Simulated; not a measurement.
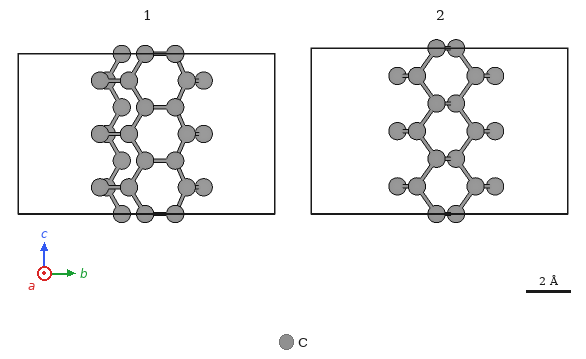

Two geometries of a wire of composition C, drawn at one scale. One is the start of a relaxation, the other its converged end. A ball-and-stick model of the 3 repeat of the cell, with the vacuum cut short, seen along the a axis.

All numbers below come from DFT PBE, scalar-relativistic, plane waves, PAW. Settings: plane-wave cutoff 420 eV; k-point mesh 1 × 1 × 13; occupations gaussian; smearing width 0.05 eV; collinear spin; cell relaxed at fixed a, b, alpha, beta, gamma; force threshold 0.02 eV/Å; at most 45 steps.

Which of the two is the end point?

Structure 1 is the relaxed one. Case: wire along [1 1 0], 13 atoms a period. The energy falls by 5.023 eV per cell of the calculation in 21 accepted moves (26 points after the start). Largest force component: 5.6 eV/Å at the start, 0.013 eV/Å at the end. The line search rejected the trial steps at points 3, 18, 19 of the run, counted from 0. The SCF was repeated twice at an unchanged geometry on a basis and grid sized afresh for the cell, which shifted the energy by 7.7 meV per cell of the calculation at most. A C atom moves most relative to the structure's centre: 0.99 Å. Along the periodic axis the drawn cell goes c 7.576 → 7.319 Å (−3.4 %). Some distances before and after: C–C 1.546 → 2.983 Å, C–C 1.546 → 1.400 Å, C–C 1.546 → 1.423 Å, C–C 1.546 → 1.458 Å. Near contacts open: C–C (1.55 → 2.98 Å). Bond angles that change, for instance: C–C–C 109.5° → 157.4°, C–C–C 109.5° → 95.5°, C–C–C 109.5° → 121.2°. The program noted that the starting moments weren't kept.

Limits of the set-up: the k-point mesh may be coarse for a cell with partly filled bands.

The PBE cell relaxation behind this (13 atoms in its input) took 6.3 min of wall time on 4 threads of Intel Xeon Platinum 8375C (Ice Lake), with a peak memory of 1 GiB. Command: `dft run input.yaml --threads 4 --pin off --max-ram 11264MiB --backend cpu --events-out ev --progress --plain --runs-dir out`. The host was shared, so the time is rough. The program was a development build.
